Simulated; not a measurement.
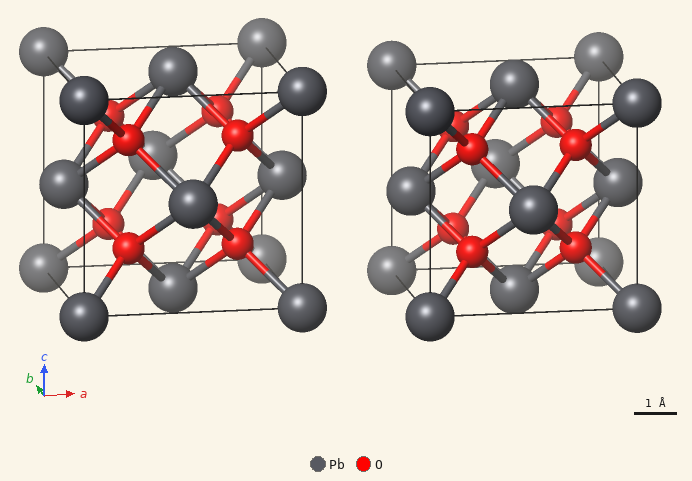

Two geometries of solid PbO2 (set up in Fm-3m) (coarse preliminary run), drawn at one scale. One is the start of a relaxation, the other its converged end. A ball-and-stick model of the conventional cell (4 times the calculation's cell), seen slightly off an axis. Lengths and directions refer to the drawn axes.

Level of theory: DFT PBE, scalar-relativistic, plane waves, PAW. Settings: plane-wave cutoff 420 eV; k-point mesh 6 × 6 × 6; occupations gaussian; smearing width 0.1 eV; no spin polarisation; cell and atoms relaxed; force threshold 0.05 eV/Å; at most 80 steps.

Question: Which geometry has the lower energy?

Answer: The left one is the relaxed one. Case: the second end member. The atoms keep their places relative to the cell (all moves are under 0.005 Å). The drawn cell changes as follows: a = b = c 5.123 → 5.401 Å (+5.4 %); the volume changes by +17.2 %. Near-neighbour distances that change, for instance: O–Pb 2.218 → 2.339 Å. The space group stays Fm-3m (No. 225). After 3 accepted moves (5 points after the start) the energy has fallen by 167 meV per atom. All forces vanish by symmetry, so only the cell relaxes. The pressure goes from 32.22 to 0.28 GPa. At 2 points the geometry stayed and the basis and grid were re-selected for the new cell (energy shift of 16.3 meV per atom at most each time). The run took 3.1 s on 2 threads of Arm Neoverse V1, on a shared host, peak memory 0.29 GiB.
